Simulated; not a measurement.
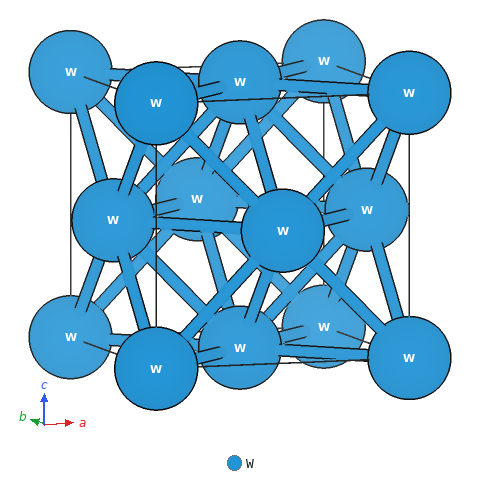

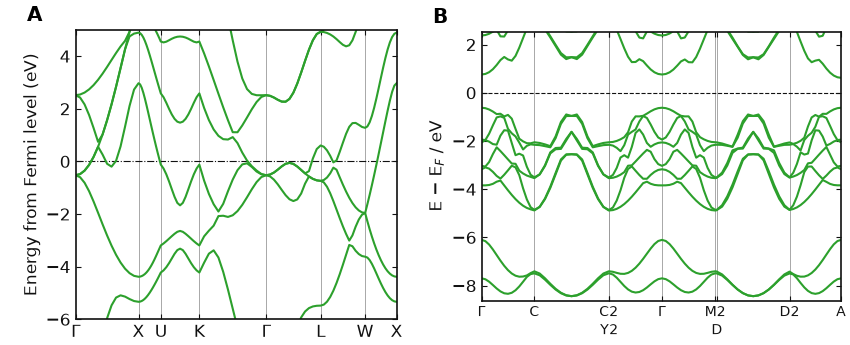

The first picture shows a structure, the second two computed band structures of different materials (energies from the Fermi level, put mid-gap where there is a gap). The structure was calculated with DFT, PBE, PAW with the program's default frozen-core files, scalar-relativistic, no spin polarisation.

> Which plot belongs to the structure shown?

A. The structure is W, space group Fm-3m, 1 atom in the cell, and the calculation gives a metal. The other plot: B is PbS, space group C2/m (No. 12), 4 atoms in the cell (PBE, gap 1.2 eV).

Time and hardware: of two timed runs behind this, the shorter took 5.7 s of wall time and the longer 54 s, on one thread of Arm Neoverse V2. The hosts were shared with other jobs. The program was a development build.
